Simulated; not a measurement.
A series of calculations on GaN

### Vibrations

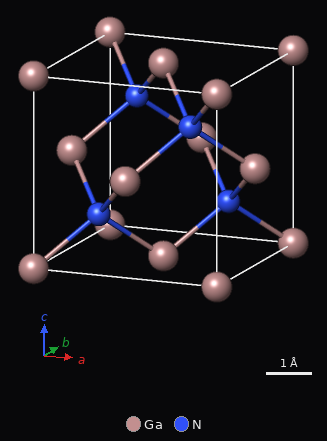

Normal modes of crystalline GaN, at the zone centre. Style: ball-and-stick. Shown: the conventional cell (4 times the calculation's cell), slightly off an axis. Lengths and directions refer to the drawn axes.

All numbers below come from DFT PBEsol, scalar-relativistic, plane waves, PAW.

Input file:
```yaml
crystal:
  lattice:
    - [0.0, 2.2490690254, 2.2490690254]
    - [2.2490690254, 0.0, 2.2490690254]
    - [2.2490690254, 2.2490690254, 0.0]
  atoms:
    - { symbol: Ga, position: [0.0, 0.0, 0.0] }
    - { symbol: "N", position: [0.75, 0.75, 0.75] }
basis:
  ecutwfc: 420
kpoints:
  mp_grid: { grid: [10, 10, 10] }
hamiltonian:
  xc: pbesol
scf:
  occupations: { method: fixed }
output:
  eigenvalues: true
phonons:
  method: dfpt
  dielectric: true
  rigid_motions: translations
  eigenvectors: true
```

Run as
```bash
dft run input.yaml --threads 1 --pin off --max-ram 3072MiB --backend cpu --events-out ev --progress --plain --runs-dir out
```

Frequencies are those without the non-analytic (LO–TO) term.

List the optical modes.

Answer. The calculation's cell holds 2 atoms, so there are 3 optical modes, in 1 level. The optical modes span T₂. No level is unstable.

```
level  symmetry  frequency (cm⁻¹)                    activity
    1        T₂               537  infrared- and Raman-active
```

The modes drawn as arrows (one member of each degenerate set):

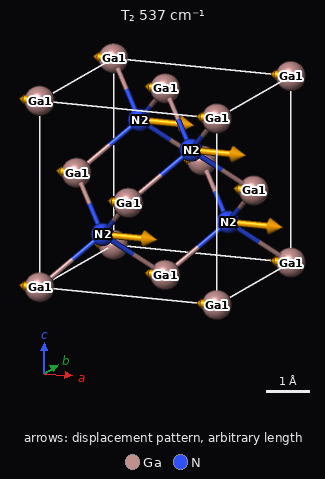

### Vibrations

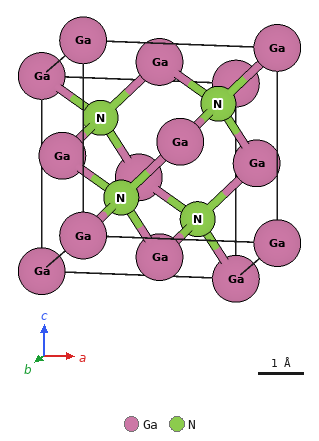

Phonons of a crystal of GaN at 0.98 times its rest volume, at the zone centre. Style: ball-and-stick. Shown: the conventional cell (4 times the calculation's cell), from a free direction. Lengths and directions refer to the drawn axes.

Computed with an electronic-structure code, DFT PBEsol, scalar-relativistic, plane waves, PAW.

The input:
```yaml
crystal:
  lattice:
    - [0.0, 2.2339741476, 2.2339741476]
    - [2.2339741476, 0.0, 2.2339741476]
    - [2.2339741476, 2.2339741476, 0.0]
  atoms:
    - { symbol: Ga, position: [0.0, 0.0, 0.0] }
    - { symbol: "N", position: [0.75, 0.75, 0.75] }
basis:
  ecutwfc: 420
kpoints:
  mp_grid: { grid: [10, 10, 10] }
hamiltonian:
  xc: pbesol
scf:
  occupations: { method: fixed }
output:
  eigenvalues: true
phonons:
  method: dfpt
  dielectric: true
  rigid_motions: translations
  eigenvectors: true
```

Launched with:
```bash
dft run input.yaml --threads 1 --pin off --max-ram 3072MiB --backend cpu --events-out ev --progress --plain --runs-dir out
```

Frequencies are those without the non-analytic (LO–TO) term.

Give the spectrum at this point.

Answer. The calculation's cell holds 2 atoms, so there are 3 optical modes, in 1 level. The optical modes span T₂. No level is unstable.

```
level  symmetry  frequency (cm⁻¹)                    activity
    1        T₂               553  infrared- and Raman-active
```

The displacement patterns (one member of each degenerate set):

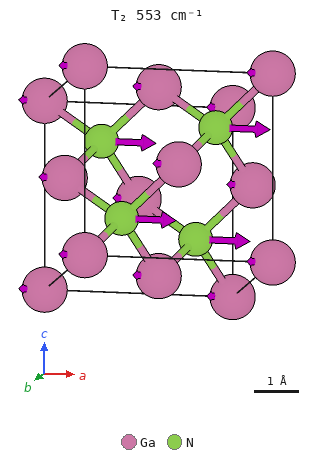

### One mode

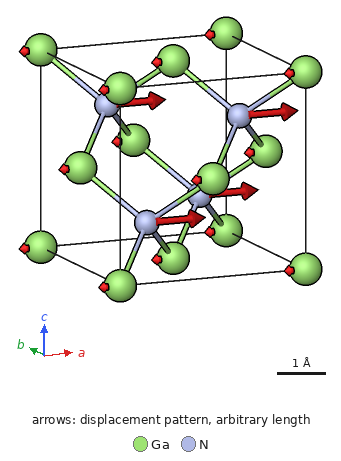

One vibrational mode of crystalline GaN relaxed at 40 GPa at the zone centre. Displacements are drawn as red arrows; their common scale and sign are arbitrary. The picture is a ball-and-stick view of the conventional cell (4 times the calculation's cell), seen slightly off an axis. Lengths and directions refer to the drawn axes.

Level of theory: DFT LDA, scalar-relativistic, plane waves, PAW.

Input
```yaml
crystal:
  lattice:
    - [0.0, 2.1228286953, 2.1228286953]
    - [2.1228286953, 0.0, 2.1228286953]
    - [2.1228286953, 2.1228286953, 0.0]
  atoms:
    - { symbol: Ga, position: [0.0, 0.0, 0.0] }
    - { symbol: "N", position: [0.75, 0.75, 0.75] }
basis:
  ecutwfc: 420
kpoints:
  mp_grid: { grid: [10, 10, 10] }
hamiltonian:
  xc: lda
scf:
  occupations: { method: fixed }
output:
  eigenvalues: true
phonons:
  method: dfpt
  dielectric: true
  rigid_motions: translations
  eigenvectors: true
```

Command:
```bash
dft run input.yaml --threads 1 --pin off --max-ram 3072MiB --backend cpu --events-out ev --progress --plain --runs-dir out
```

Frequencies are those without the non-analytic (LO–TO) term.

### Give the symmetry, activity and frequency of this mode.

This is the T₂ mode (triply degenerate; one member of the set is drawn) at 682 cm⁻¹, the only optical level, infrared- and Raman-active by symmetry. The N sublattice moves against the Ga sublattice, along a; the kinetic energy is shared as N 83 %, Ga 17 %. Its infrared intensity is 39 (D/Å)²/amu for the set. The value is the transverse one; the longitudinal partner lies at 863 cm⁻¹.

### One mode

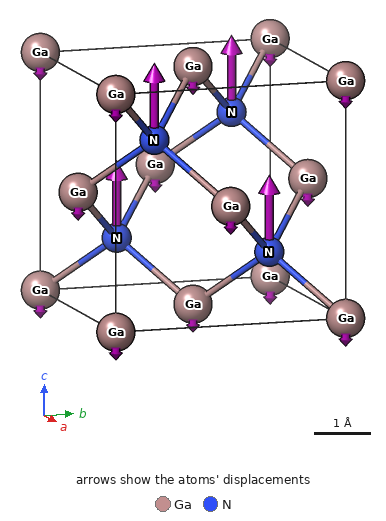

One vibrational mode of a crystal of GaN relaxed at 30 GPa at the zone centre. The purple arrows are the displacements of the atoms (eigenvector over the root of the mass), of arbitrary overall length and sign. Style: ball-and-stick. Shown: the conventional cell (4 times the calculation's cell), slightly off an axis. Lengths and directions refer to the drawn axes.

Computed with DFT PBE, scalar-relativistic, plane waves, PAW.

Input
```yaml
crystal:
  lattice:
    - [0.0, 2.1772230372, 2.1772230372]
    - [2.1772230372, 0.0, 2.1772230372]
    - [2.1772230372, 2.1772230372, 0.0]
  atoms:
    - { symbol: Ga, position: [0.0, 0.0, 0.0] }
    - { symbol: "N", position: [0.75, 0.75, 0.75] }
basis:
  ecutwfc: 420
kpoints:
  mp_grid: { grid: [10, 10, 10] }
hamiltonian:
  xc: pbe
scf:
  occupations: { method: fixed }
output:
  eigenvalues: true
phonons:
  method: dfpt
  dielectric: true
  rigid_motions: translations
  eigenvectors: true
```

Run as
```bash
dft run input.yaml --threads 1 --pin off --max-ram 3072MiB --backend cpu --events-out ev --progress --plain --runs-dir out
```

Frequencies are those without the non-analytic (LO–TO) term.

**What mode is this, and where does it lie in the spectrum?**

This is the T₂ mode (triply degenerate; one member of the set is drawn) at 626 cm⁻¹, the only optical level, infrared- and Raman-active by symmetry. The N sublattice moves against the Ga sublattice, along c; the kinetic energy is shared as N 83 %, Ga 17 %. Its infrared intensity is 41 (D/Å)²/amu for the set. The value is the transverse one; the longitudinal partner lies at 805 cm⁻¹.

### Softest mode

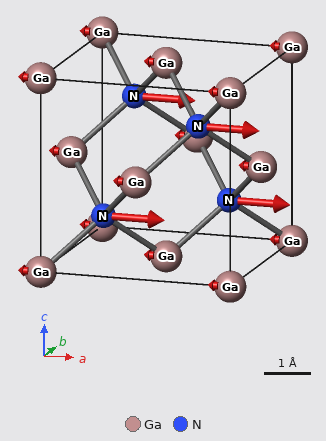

The lowest optical mode of a crystal of GaN relaxed at 11 GPa, space group F-43m (No. 216), at the zone centre. The red arrows give the relative displacements of the atoms. The picture is a ball-and-stick view of the conventional cell (4 times the calculation's cell), seen slightly off an axis. Lengths and directions refer to the drawn axes.

Theory: DFT PBEsol, scalar-relativistic, plane waves, PAW. (plane-wave cutoff 420 eV; k-point mesh 10 × 10 × 10; occupations fixed; target pressure 11 GPa; no spin polarisation)

Frequencies are those without the non-analytic (LO–TO) term.

Is the structure stable against all modes at this point?

Yes: this softest mode has a real frequency, and so have all others here. That speaks for this wave vector alone: the rest of the zone isn't judged here. This is the T₂ mode (triply degenerate; one member of the set is drawn) at 580 cm⁻¹, the only optical level, infrared- and Raman-active by symmetry. The N sublattice moves against the Ga sublattice, along a; the kinetic energy is shared as N 83 %, Ga 17 %. Its infrared intensity is 41 (D/Å)²/amu for the set. The value is the transverse one; the longitudinal partner lies at 757 cm⁻¹.

### Softest mode

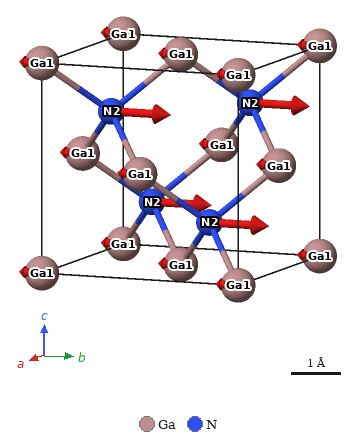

The lowest optical mode of solid GaN relaxed at 22 GPa, space group F-43m (No. 216), at the zone centre. The red arrows give the relative displacements of the atoms. A ball-and-stick model of the conventional cell (4 times the calculation's cell), seen slightly off an axis. Lengths and directions refer to the drawn axes.

The calculation used DFT PBEsol, scalar-relativistic, plane waves, PAW. (plane-wave cutoff 420 eV; k-point mesh 10 × 10 × 10; occupations fixed; target pressure 22 GPa; no spin polarisation)

Frequencies are those without the non-analytic (LO–TO) term.

> Is this crystal at a minimum with respect to the drawn distortion?

Yes: this softest mode has a real frequency, and so have all others here. That speaks for this wave vector alone: the rest of the zone isn't judged here. This is the T₂ mode (triply degenerate; one member of the set is drawn) at 18.5 THz, the only optical level, infrared- and Raman-active by symmetry. The N sublattice moves against the Ga sublattice, along b; the kinetic energy is shared as N 83 %, Ga 17 %. Its infrared intensity is 40 (D/Å)²/amu for the set. The value is the transverse one; the longitudinal partner lies at 795 cm⁻¹.

Wall times: LDA phonon run, 30 s on one thread of Intel Xeon 6975P-C (Granite Rapids); PBEsol phonon run (4 runs), 40 to 47 s each on one thread of Intel Xeon Platinum 8488C (Sapphire Rapids); PBE phonon run, 1.8 min on one thread of AMD EPYC 7571. The times give a sense of scale, and aren't a controlled comparison. The hosts were shared with other jobs. The program was a development build.
